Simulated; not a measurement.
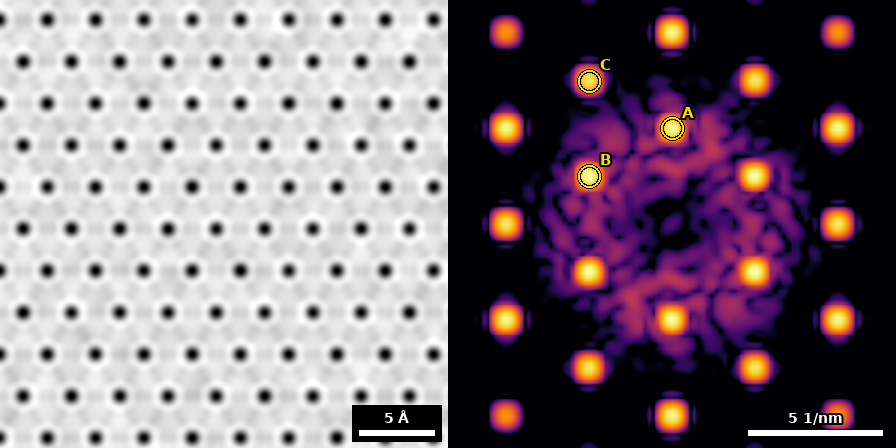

HRTEM-like image of BaTiO3 (Pm-3m, No. 221) along [111]. Simulated in the weak-phase-object approximation with neutral-atom potentials: 200 kV, Cs = 20 µm, defocus −85 Å (negative is underfocus), defocus spread 8 Å, aperture 1.14 1/Å. The speckle of an amorphous layer was added. Structure used: the geometry relaxed (final pressure about 5 GPa) with the program, DFT, PAW plane waves, r2scan.

The right panel is the modulus of the image's Fourier transform on a logarithmic scale.

a = 3.960 Å, b = 3.960 Å, c = 3.960 Å, α = 90.00°, β = 90.00°, γ = 90.00°

Index the marked spots and give their plane spacings (the zone axis points at the viewer; indices equivalent by symmetry, or all signs reversed, are as good).

Answer. A: (-1 0 1), d = 2.80 Å; B: (0 -1 1), d = 2.80 Å; C: (-1 -1 2), d = 1.62 Å. A and B enclose 60°, and every spot obeys the zone law hu + kv + lw = 0 for [111].

Time and hardware: the run behind this (10 atoms in its input) took 95 s of wall time on 2 threads (processor not recorded). Launch command: `dft run input.yaml --threads 2 --pin off --max-ram 4096MiB --backend cpu --events-out ev --progress --plain --runs-dir out`. The program was a development build.
